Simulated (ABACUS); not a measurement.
**Energy of Nb₄N₃ along an even scaling of the cell**

System: Nb₄N₃ (I4/mmm, 7 atoms in the cell).
Method: Kohn-Sham DFT of a periodic cell, PBE, PseudoDojo NC SR 0.4.1 PBE standard, no spin polarisation (ABACUS 3.10.1).

The 6 runs differ only in the geometry, by an even scaling of the cell at fixed fractional positions. The structure derives from a Materials Project entry.

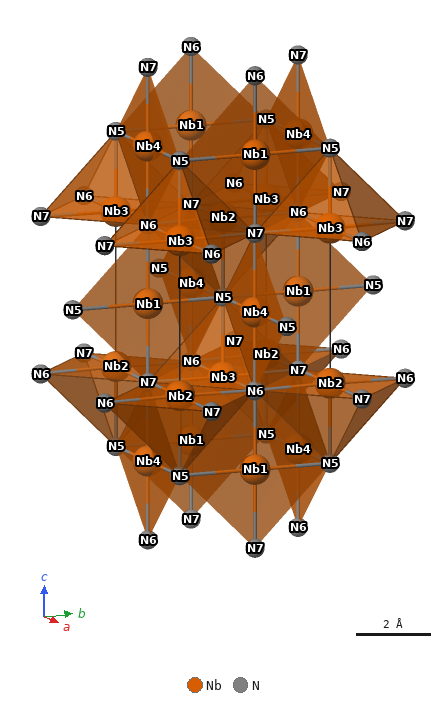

Figure 1. The structure of run 4 (polyhedral view of the cell 2 times as large as that of the calculation, set on its symmetry axes, seen slightly off an axis; polyhedra are completed across the faces of the cell; atoms are numbered from 1 in the order of the input).

**The input of run 4**
```
INPUT_PARAMETERS
suffix              Nb4N3
calculation         scf
basis_type          pw
pseudo_dir          ./
symmetry            1
dft_functional      pbe
ecutwfc             84
pseudo_rcut         10
nspin               1
nbands              41
ks_solver           dav
smearing_method     fd
smearing_sigma      0.00367493
scf_thr             1e-08
scf_nmax            100
mixing_type         broyden
mixing_beta         0.7
cal_force           1
cal_stress          1
kpar                4
```

**File STRU of run 4**
```
ATOMIC_SPECIES
Nb 92.9064 Nb.upf
N 14.0070 N.upf

LATTICE_CONSTANT
1.8897261246

LATTICE_VECTORS
-2.2146050000 2.2146050000 4.3559040000
2.2146050000 -2.2146050000 4.3559040000
2.2146050000 2.2146050000 -4.3559040000

ATOMIC_POSITIONS
Direct

Nb
0.0
4
0.5000000000 0.0000000000 0.5000000000 1 1 1
0.2538780000 0.2538780000 0.0000000000 1 1 1
0.7461220000 0.7461220000 0.0000000000 1 1 1
0.0000000000 0.5000000000 0.5000000000 1 1 1

N
0.0
3
0.0000000000 0.0000000000 0.0000000000 1 1 1
0.7500000000 0.2500000000 0.5000000000 1 1 1
0.2500000000 0.7500000000 0.5000000000 1 1 1
```

**File KPT of run 4**
```
K_POINTS
0
Gamma
9 9 9 0 0 0
```

Command:
```bash
OMP_NUM_THREADS=1 mpirun -np 4 abacus > log
```

Lattice vectors (Å) and fractional positions of run 4:
```
  -2.214605    2.214605    4.355904
   2.214605   -2.214605    4.355904
   2.214605    2.214605   -4.355904
Nb  0.500000  0.000000  0.500000
Nb  0.253878  0.253878 -0.000000
Nb  0.746122  0.746122 -0.000000
Nb -0.000000  0.500000  0.500000
N   0.000000  0.000000  0.000000
N   0.750000  0.250000  0.500000
N   0.250000  0.750000  0.500000
```

Run 2 differs from it as follows:
```diff
--2.2146050000 2.2146050000 4.3559040000
-2.2146050000 -2.2146050000 4.3559040000
-2.2146050000 2.2146050000 -4.3559040000
+-2.1846742363 2.1846742363 4.2970332158
+2.1846742363 -2.1846742363 4.2970332158
+2.1846742363 2.1846742363 -4.2970332158
```

**Results, with one run withheld**

| run | volume per atom (Å³) | free energy per atom, from the lowest run given (meV) | pressure (GPa) |
| --- | --- | --- | --- |
| 1 | 11.475 | 21.89 | 13.98 |
| 2 | 11.719 | ? | ? |
| 3 | 11.964 | 0.00 | 0.81 |
| 4 | 12.208 | 3.06 | −4.78 |
| 5 | 12.452 | 14.18 | −9.77 |
| 6 | 12.696 | 32.52 | −14.25 |

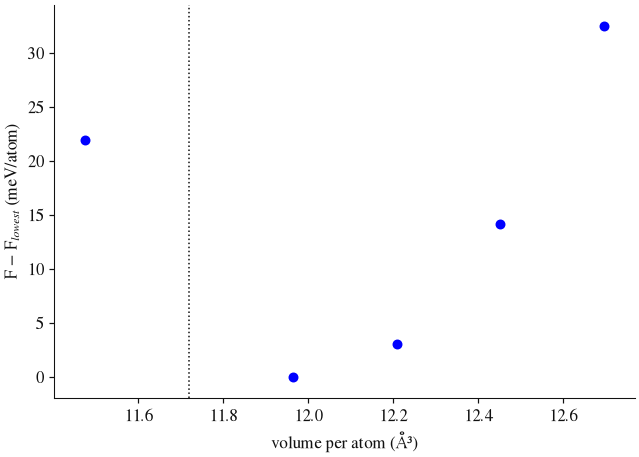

Figure 2. Free energy per atom of the runs given; the dotted line marks run 2.

Estimate the energy of run 2 from the others.

A cubic polynomial in V^(−2/3) (the Birch–Murnaghan form), fitted to the 5 runs given, misses them by under 0.01 meV per atom. With x = V^(−2/3) − 0.18925 Å⁻², it reads F = 1.4944 − 2041.7 x + 6.5678e+05 x² + 5.479e+05 x³ (meV per atom). At run 2 it gives 5.95 meV per atom, and the run itself gives 5.93. The slope of the fit gives a pressure −dF/dV of 7.07 GPa there, and the run prints 7.03 GPa. The fit has its minimum at 11.999 Å³ per atom, where V d²F/dV² gives 285 GPa. Cell shape and fractional positions are held, so this is the stiffness under even scaling; the relaxed bulk modulus wasn't computed.

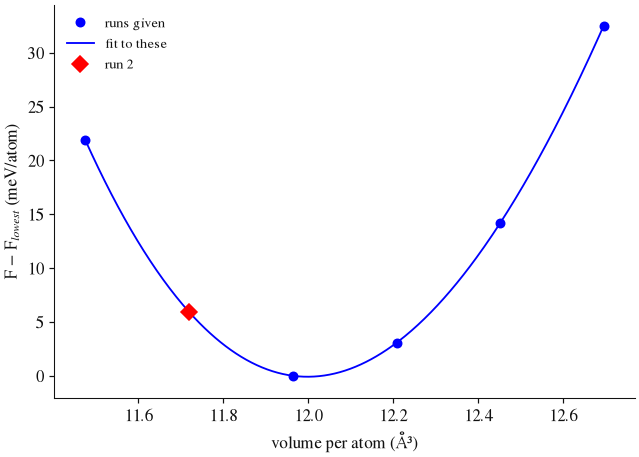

Figure 3. The fit and the withheld run.

**Some lines of the output (run 2)**
```
[...]
 E_Fermi        1.4440323021         19.6470674047
 E_Fermi        1.4638046781         19.9160843808
 E_Fermi        1.4558412362         19.8077361952
 E_Fermi        1.4539511313         19.7820199990
 E_Fermi        1.4539142620         19.7815183667
 E_Fermi        1.4542454803         19.7860248232
 E_Fermi        1.4545185035         19.7897394941
 E_Fermi        1.4545063732         19.7895744534
 E_KS(sigma->0) -561.0457520886      -7633.4190671009
 E_Fermi        1.4545045541         19.7895497033
 final etot is -7633.4294663 eV
 EFERMI = 19.789549703 eV
 TOTAL-PRESSURE: 70.349237 KBAR
 !FINAL_ETOT_IS -7633.4294663337695965 eV
```

Notes: The cell holds an odd number of electrons but the run has no spin polarisation.

Run times: 6 timed runs behind this (PBE equation of state; inputs of 7 atoms) took 4.1 to 4.7 min of wall time each (median 4.2 min), on 4 MPI ranks of Intel Xeon Platinum 8259CL (Skylake/Cascade Lake). The hosts were shared with other jobs.
